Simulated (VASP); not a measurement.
## Run report: WSi₂, single-point calculation at one volume of an equation of state

System: WSi₂ (I4/mmm, 3 atoms in the cell).
Method: Kohn-Sham DFT of a periodic cell, PBE with D3(BJ), VASP PAW PBE potentials, recommended, no spin polarisation (VASP 6.6.1).

The structure derives from an entry of the Crystallography Open Database.

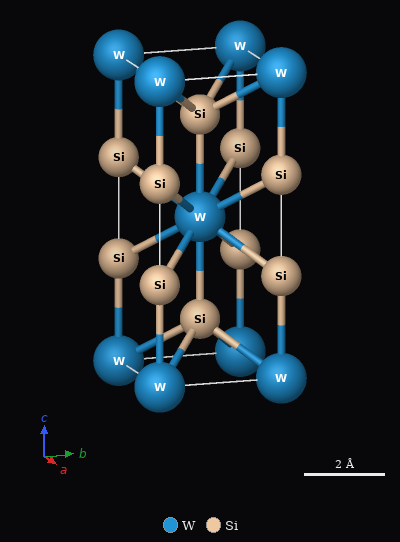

Figure 1. The structure (ball-and-stick view of the cell 2 times as large as that of the calculation, set on its symmetry axes, seen slightly off an axis).

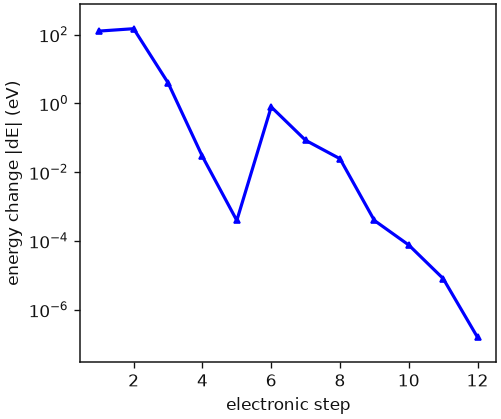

Figure 2. Convergence of the self-consistent field: energy change |dE| against the electronic step. It takes 12 electronic steps. The density is held fixed in the first few steps, and dE rises again when its update begins.

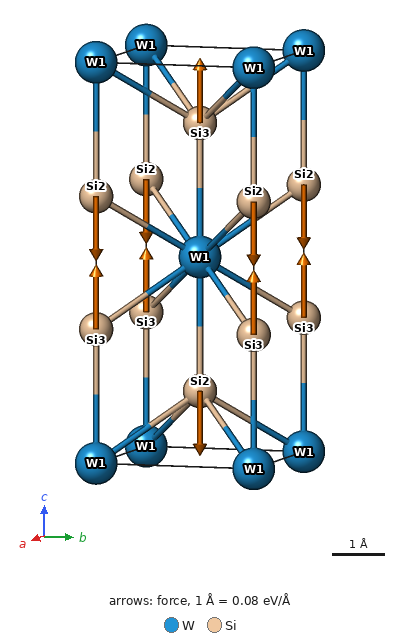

Figure 3. Forces on the atoms as orange arrows (ball-and-stick view of the cell 2 times as large as that of the calculation, set on its symmetry axes, seen slightly off an axis; atoms are numbered from 1 in the order of the input). The largest act on Si2, Si3 (0.10 eV/Å). The geometry is not a stationary point of this energy.

The input that produced these results follows, with the program's output.

INCAR:
```
PREC = Accurate
ENCUT = 520
EDIFF = 1E-6
ISMEAR = -1
SIGMA = 0.05
LREAL = False
LASPH = True
NELM = 80
ALGO = Normal
ISIF = 2
LWAVE = False
LCHARG = False
GGA = PE
IVDW = 12
```

KPOINTS:
```
regular mesh
0
Gamma
  10 10 10
```

POSCAR:
```
Si2W                                    
1.0
   -1.6182304467      1.6182304467      3.9495576323
    1.6182304467     -1.6182304467      3.9495576323
    1.6182304467      1.6182304467     -3.9495576323
  W               Si            
     1     2
Direct
     0.0000000000000000    0.0000000000000000    0.0000000000000000
     0.6658582169409196    0.6658582169409196    0.0000000000000000
     0.3341417830590805    0.3341417830590805    1.0000000000000000
```

Run as:
```bash
cat potpaw_PBE.64/W_sv/POTCAR potpaw_PBE.64/Si/POTCAR > POTCAR
mpirun -np 1 vasp_std > vasp.out
```

OSZICAR:
```
N       E                     dE             d eps       ncg     rms          rms(c)
DAV:   1     0.126005880665E+03    0.12601E+03   -0.11267E+04  3060   0.148E+03
DAV:   2    -0.217239539055E+02   -0.14773E+03   -0.14607E+03  3557   0.358E+02
DAV:   3    -0.256758289358E+02   -0.39519E+01   -0.38604E+01  4068   0.510E+01
DAV:   4    -0.257042531786E+02   -0.28424E-01   -0.28312E-01  3564   0.512E+00
DAV:   5    -0.257046432908E+02   -0.39011E-03   -0.39009E-03  4110   0.585E-01    0.242E+01
DAV:   6    -0.249197002045E+02    0.78494E+00   -0.50410E+00  3648   0.164E+01    0.803E+00
DAV:   7    -0.248358478897E+02    0.83852E-01   -0.38235E-01  3494   0.360E+00    0.456E+00
DAV:   8    -0.248114519467E+02    0.24396E-01   -0.56224E-02  3837   0.212E+00    0.308E-01
DAV:   9    -0.248110611247E+02    0.39082E-03   -0.14733E-03  3732   0.317E-01    0.185E-01
DAV:  10    -0.248109856336E+02    0.75491E-04   -0.37444E-04  3760   0.194E-01    0.347E-02
DAV:  11    -0.248109776312E+02    0.80024E-05   -0.47860E-05  3788   0.576E-02    0.148E-02
DAV:  12    -0.248109774751E+02    0.15609E-06   -0.20408E-06  2702   0.102E-02
   1 F= -.26487701E+02 E0= -.26485851E+02  d E =-.369968E-02
```

Parts of OUTCAR:
```
PREC = Accurate
   ENCUT = 520
   EDIFF = 1E-6
   ISMEAR = -1
   LREAL = False
   LASPH = True
   NELM = 80
   ISIF = 2
   GGA = PE
   IVDW = 12
 IVDW          = 12
 VDW_S6        =  1.00000000  s6, scaling of the dipole-dipole dispersion
 VDW_S8        =  0.78750002  s8, scaling of the dipole-quadrupole dispersion
 VDW_A1        =  0.42890000  a1, scaling of the critical radii
 VDW_A2        =  4.44070005  a2, offset of the critical radii
 VDW_RADIUS    = 50.20216178  two-body interaction cutoff (in Angstroms)
 VDW_CNRADIUS  = 21.16708996  CN, coordination number cutoff (in Angstroms)

 ion  position               nearest neighbor table
   1  0.000  0.000  0.000-   3 2.64   2 2.64   2 2.64   2 2.64   2 2.64   3 2.64   3 2.64   3 2.64
                             2 2.64   3 2.64
   2  0.666  0.666  0.000-   3 2.62   1 2.64   1 2.64   1 2.64   1 2.64   1 2.64   3 2.65   3 2.65
                             3 2.65   3 2.65
   3  0.334  0.334  0.000-   2 2.62   1 2.64   1 2.64   1 2.64   1 2.64   1 2.64   2 2.65   2 2.65
                             2 2.65   2 2.65

  LATTYP: Found a body centered tetragonal cell.
 ALAT       =     3.2364608934
 C/A-ratio  =     2.4406645174

  Lattice vectors:

 A1 = (  -1.6182304467,   1.6182304467,   3.9495576323)
 A2 = (   1.6182304467,  -1.6182304467,   3.9495576323)
 A3 = (   1.6182304467,   1.6182304467,  -3.9495576323)

Analysis of symmetry for initial positions (statically):
=====================================================================
 Subroutine PRICEL returns:
 Original cell was already a primitive cell.

 Routine SETGRP: Setting up the symmetry group for a
 body centered tetragonal supercell.

 Subroutine GETGRP returns: Found 16 space group operations
 (whereof 16 operations were pure point group operations)
 out of a pool of 16 trial point group operations.

The static configuration has the point symmetry D_4h.

Analysis of symmetry for dynamics (positions and initial velocities):
=====================================================================
 Subroutine PRICEL returns:
 Original cell was already a primitive cell.

 Routine SETGRP: Setting up the symmetry group for a
 body centered tetragonal supercell.

 Subroutine GETGRP returns: Found 16 space group operations
 (whereof 16 operations were pure point group operations)
 out of a pool of 16 trial point group operations.

The dynamic configuration has the point symmetry D_4h.

 Subroutine INISYM returns: Found 16 space group operations
 (whereof 16 operations are pure point group operations),
 and found     1 'primitive' translations

----------------------------------------------------------------------------------------

                                     Primitive cell

  volume of cell :      41.3703

  direct lattice vectors                    reciprocal lattice vectors
    -1.618230447  1.618230447  3.949557632     0.000000000  0.308979479  0.126596456
     1.618230447 -1.618230447  3.949557632     0.308979479  0.000000000  0.126596456
     1.618230447  1.618230447 -3.949557632     0.308979479  0.308979479  0.000000000

  length of vectors
     4.564684551  4.564684551  4.564684551     0.333908642  0.333908642  0.436962969

  position of ions in fractional coordinates (direct lattice)
     0.000000000  0.000000000  0.000000000
     0.665858217  0.665858217  0.000000000
     0.334141783  0.334141783  0.000000000

  ion indices of the primitive-cell ions
   primitive index   ion index
                 1           1
                 2           2
                 3           3

----------------------------------------------------------------------------------------

 KPOINTS: regular mesh

Automatic generation of k-mesh.
 Grid dimensions read from file:
 generate k-points for:   10   10   10

 Generating k-lattice:

  Cartesian coordinates                     Fractional coordinates (reciprocal lattice)
     0.000000000  0.030897948  0.012659646     0.100000000  0.000000000  0.000000000
     0.030897948  0.000000000  0.012659646     0.000000000  0.100000000  0.000000000
     0.030897948  0.030897948  0.000000000     0.000000000  0.000000000  0.100000000

  Length of vectors
     0.033390864  0.033390864  0.043696297

  Shift w.r.t. Gamma in fractional coordinates (k-lattice)
     0.000000000  0.000000000  0.000000000

 Subroutine IBZKPT returns following result:
 ===========================================

 Found    102 irreducible k-points:

 Following reciprocal coordinates:
            Coordinates               Weight
  0.000000  0.000000  0.000000      1.000000
  0.100000 -0.000000  0.000000      8.000000
  0.200000 -0.000000  0.000000      8.000000
  0.300000 -0.000000  0.000000      8.000000
  0.400000 -0.000000  0.000000      8.000000
  0.500000 -0.000000  0.000000      4.000000
  0.100000  0.100000  0.000000      8.000000
  0.200000  0.100000  0.000000     16.000000
  0.300000  0.100000  0.000000     16.000000
  0.400000  0.100000  0.000000     16.000000
  0.500000  0.100000  0.000000     16.000000
 -0.400000  0.100000 -0.000000     16.000000
 -0.300000  0.100000 -0.000000     16.000000
 -0.200000  0.100000 -0.000000     16.000000
 -0.100000  0.100000  0.000000      4.000000
  0.200000  0.200000  0.000000      8.000000
  0.300000  0.200000  0.000000     16.000000
  0.400000  0.200000  0.000000     16.000000
  0.500000  0.200000  0.000000     16.000000
 -0.400000  0.200000 -0.000000     16.000000
 -0.300000  0.200000 -0.000000     16.000000
 -0.200000  0.200000  0.000000      4.000000
  0.300000  0.300000  0.000000      8.000000
  0.400000  0.300000  0.000000     16.000000
 [... further k-points ...]
   k-points           NKPTS =    102   k-points in BZ     NKDIM =    102   number of bands    NBANDS=     15
   number of dos      NEDOS =    301   number of ions     NIONS =      3
   total plane-waves  NPLWV =  46656
   dimension x,y,z NGX =    36 NGY =   36 NGZ =   36
   dimension x,y,z NGXF=    72 NGYF=   72 NGZF=   72
   ions per type =               1   2
   NGX,Y,Z   is equivalent  to a cutoff of  13.11, 13.11, 13.11 a.u.
   NGXF,Y,Z  is equivalent  to a cutoff of  26.22, 26.22, 26.22 a.u.
 SYSTEM =  unknown system
   PREC   = accura    normal or accurate (medium, high low for compatibility)
   ISTART =      0    job   : 0-new  1-cont  2-samecut
   ICHARG =      2    charge: 1-file 2-atom 10-const
   ISPIN  =      1    spin polarized calculation?
   LNONCOLLINEAR =      F non collinear calculations
   LSORBIT =      F    spin-orbit coupling
   LASPH  =      T    aspherical Exc in radial PAW
   ENCUT  =  520.0 eV  38.22 Ry    6.18 a.u.   8.49  8.49  8.49*2*pi/ulx,y,z
   NELM   =     80;   NELMIN=  2; NELMDL= -5     # of ELM steps
   EDIFF  = 0.1E-05   stopping-criterion for ELM
   LREAL  =      F    real-space projection
   EDIFFG = 0.1E-04   stopping-criterion for IOM
   NSW    =      0    number of steps for IOM
   IBRION =     -1    ionic relax: 0-MD 1-quasi-New 2-CG
   NFREE  =      0    steps in history (QN), initial steepest desc. (CG)
   ISIF   =      2    stress and relaxation
   ISYM   =      2    0-nonsym 1-usesym 2-fastsym
   POTIM  = 0.5000    time-step for ionic-motion
   TEBEG  =    0.0;   TEEND  =   0.0 temperature during run
   PSTRESS=    0.0 pullay stress
   NELECT =      22.0000    total number of electrons
   NUPDOWN=      -1.0000    fix difference up-down
   EMIN   =  10.00;   EMAX   =-10.00  energy-range for DOS
   EFERMI =   0.00;   METHOD = LEGACY
   ISMEAR =    -1;   SIGMA  =   0.05  broadening in eV -4-tet -1-fermi 0-gaus
   EFERMI_NEDOS =   21; number of points for ismear=-14 and -15
   IALGO  =     38    algorithm
   IMIX   =      4    mixing-type and parameters
     AMIX     =   0.40;   BMIX     =  1.00
     AMIX_MAG =   1.60;   BMIX_MAG =  1.00
  volume/ion in A,a.u.               =      13.79        93.06
  Fermi-wavevector in a.u.,A,eV,Ry     =   1.326333  2.506406 23.934824  1.759160
  Thomas-Fermi vector in A             =   2.455728
   LORBIT       =      0    0 simple, 1 ext, 2 COOP (PROOUT), +10 PAW based schemes
   GGA     = PE    functional components
   LHFCALC =     F    Hartree Fock is set to
   AEXX    =    0.0000 exact exchange contribution
   IVDW    =    12    specifies the selected vdW correction
   LEPSILON=     F    determine dielectric tensor
   LRPA    =     F    only Hartree local field effects (RPA)
 non-spin polarized calculation
  energy-cutoff  :      520.00
  volume of cell :       41.37
 maximum number of plane-waves:      1142
 NGX is ok and might be reduce to    36
   NGX = 17   NGY = 17   NGZ = 17

 number of electron      22.0000000 magnetization

 Free energy of the ion-electron system (eV)
  ---------------------------------------------------
  ext. energy  EPLUGINS =         0.00000000
  ---------------------------------------------------
  free energy    TOTEN  =       -24.81097748 eV

  energy without entropy =      -24.80727779  energy(sigma->0) =      -24.80912763

 E-fermi :  11.6471     XC(G=0): -12.4204     alpha+bet :-18.5775

 val. band max:       11.6464614910   @ k =  -0.2000  -0.3000   0.2000
 cond. band min:      11.6640085672   @ k =  -0.4000   0.4000   0.4000
 fundamental gap:      0.0175470763
 Fermi energy:        11.6470937195

 k-point     1 :       0.0000    0.0000    0.0000
  band No.  band energies     occupation
      1     -62.2643      2.00000
      2     -26.5094      2.00000
      3     -26.4895      2.00000
      4     -26.4895      2.00000
      5      -2.2574      2.00000
      6       4.9396      2.00000
      7       7.8431      2.00000
      8       8.4381      2.00000
      9       8.8528      2.00000
     10       8.8528      2.00000
     11      12.2560      0.00001
     12      14.2236      0.00000
     13      14.6296      0.00000
     14      14.6830      0.00000
     15      14.6830      0.00000

 k-point     2 :       0.1000   -0.0000    0.0000
  band No.  band energies     occupation
      1     -62.2637      2.00000
      2     -26.5089      2.00000
      3     -26.5078      2.00000
      4     -26.4878      2.00000
      5      -2.0709      2.00000
      6       4.9404      2.00000
      7       7.3796      2.00000
      8       8.4242      2.00000
      9       8.9783      2.00000
     10       9.0082      2.00000
     11      11.6069      1.38181
     12      13.7365      0.00000
     13      14.1190      0.00000
     14      15.1421      0.00000
     15      15.4142      0.00000

 k-point     3 :       0.2000   -0.0000    0.0000
  band No.  band energies     occupation
      1     -62.2621      2.00000
      2     -26.5589      2.00000
      3     -26.5041      2.00000
      4     -26.4832      2.00000
      5      -1.5243      2.00000
      6       4.8222      2.00000
      7       6.6027      2.00000
      8       8.1809      2.00000
      9       9.1852      2.00000
     10       9.3154      2.00000
     11      10.6526      2.00000
     12      12.9541      0.00000
     13      13.7196      0.00000
     14      15.9807      0.00000
     15      16.0159      0.00000

 k-point     4 :       0.3000   -0.0000    0.0000
  band No.  band energies     occupation
      1     -62.2600      2.00000
      2     -26.6201      2.00000
      3     -26.4994      2.00000
      4     -26.4776      2.00000
      5      -0.6547      2.00000
      6       4.2160      2.00000
      7       6.1837      2.00000
      8       7.5441      2.00000
      9       9.1915      2.00000
     10       9.4539      2.00000
     11      10.3109      2.00000
     12      13.0200      0.00000
     13      13.9172      0.00000
     14      15.6109      0.00000
     15      16.1097      0.00000

 k-point     5 :       0.4000   -0.0000    0.0000
  band No.  band energies     occupation
      1     -62.2583      2.00000
      2     -26.6692      2.00000
      3     -26.4956      2.00000
      4     -26.4730      2.00000
      5       0.4760      2.00000
      6       3.1007      2.00000
      7       6.0717      2.00000
      8       6.9924      2.00000
      9       9.0381      2.00000
     10       9.0918      2.00000
     11      10.8649      2.00000
     12      13.7548      0.00000
     13      14.7116      0.00000
     14      14.8252      0.00000
     15      16.0500      0.00000

 [... the levels of 18 k-points are left out ...]

 k-point    24 :       0.4000    0.3000    0.0000
  band No.  band energies     occupation
      1     -62.2539      2.00000
      2     -26.6516      2.00000
      3     -26.5979      2.00000
      4     -26.4836      2.00000
      5       1.9926      2.00000
      6       3.0708      2.00000
      7       5.5717      2.00000
      8       7.1832      2.00000
      9       8.3239      2.00000
     10       9.1590      2.00000
     11       9.5483      2.00000
     12      12.0663      0.00046
     13      13.3922      0.00000
     14      15.2343      0.00000
     15      16.3059      0.00000

 [... further k-points ...]

------------------------ aborting loop because EDIFF is reached ----------------------------------------

 Edisp (eV)   -1.67672

 E8    (eV) :    -0.7568

  FORCE on cell =-STRESS in cart. coord.  units (eV):
  Direction    XX          YY          ZZ          XY          YZ          ZX
  --------------------------------------------------------------------------------------
  -------------------------------------------------------------------------------------
  Total      -2.12657    -2.12657    -2.41233     0.00000     0.00000     0.00000
  in kB     -82.35701   -82.35701   -93.42389     0.00000     0.00000     0.00000
  external pressure =      -86.05 kB  Pullay stress =        0.00 kB

 VOLUME and BASIS-vectors are now :
 -----------------------------------------------------------------------------
  energy-cutoff  :      520.00
  volume of cell :       41.37
      direct lattice vectors                 reciprocal lattice vectors
    -1.618230447  1.618230447  3.949557632     0.000000000  0.308979479  0.126596456
     1.618230447 -1.618230447  3.949557632     0.308979479  0.000000000  0.126596456
     1.618230447  1.618230447 -3.949557632     0.308979479  0.308979479  0.000000000

 POSITION                                       TOTAL-FORCE (eV/Angst)
 -----------------------------------------------------------------------------------
      0.00000      0.00000      0.00000         0.000000      0.000000      0.000000
      0.00000      0.00000      5.25969         0.000000      0.000000     -0.103267
      0.00000      0.00000      2.63942        -0.000000     -0.000000      0.103267
 -----------------------------------------------------------------------------------
    total drift:                                0.000000     -0.000000      0.000000

  FREE ENERGIE OF THE ION-ELECTRON SYSTEM (eV)
  ---------------------------------------------------
  free  energy   TOTEN  =       -26.4877006707 eV

  energy  without entropy=      -26.4840009879  energy(sigma->0) =      -26.48585083
```

CONTCAR:
```
Si2W
   1.00000000000000
    -1.6182304466999999    1.6182304466999999    3.9495576322999999
     1.6182304466999999   -1.6182304466999999    3.9495576322999999
     1.6182304466999999    1.6182304466999999   -3.9495576322999999
  W               Si
     1     2
Direct
     0.0000000000000000    0.0000000000000000    0.0000000000000000
     0.6658582169409186    0.6658582169409186    0.0000000000000000
     0.3341417830590814    0.3341417830590814    0.0000000000000000

  0.00000000E+00  0.00000000E+00  0.00000000E+00
  0.00000000E+00  0.00000000E+00  0.00000000E+00
  0.00000000E+00  0.00000000E+00  0.00000000E+00
```

Results in brief:

```tsv
quantity	value
outcome	converged
space group (tolerance 0.01 Å)	I4/mmm (139)
electrons treated	22
free energy	−26.4877 eV
dispersion energy	−1.6767 eV
Fermi energy	11.647 eV
gap on the k-point mesh	none (metallic)
pressure	−8.60 GPa
largest force (length of the vector)	0.103 eV/Å
hardware	1 thread of Intel Xeon (Sapphire Rapids), 64 GiB of memory available, shared host
wall time	51 s
peak memory	0.24 GiB
```

Notes:

Spin–orbit coupling is left out, which matters for W. The cell is under a tension of 8.6 GPa at this level, so it is not at its volume of zero pressure.
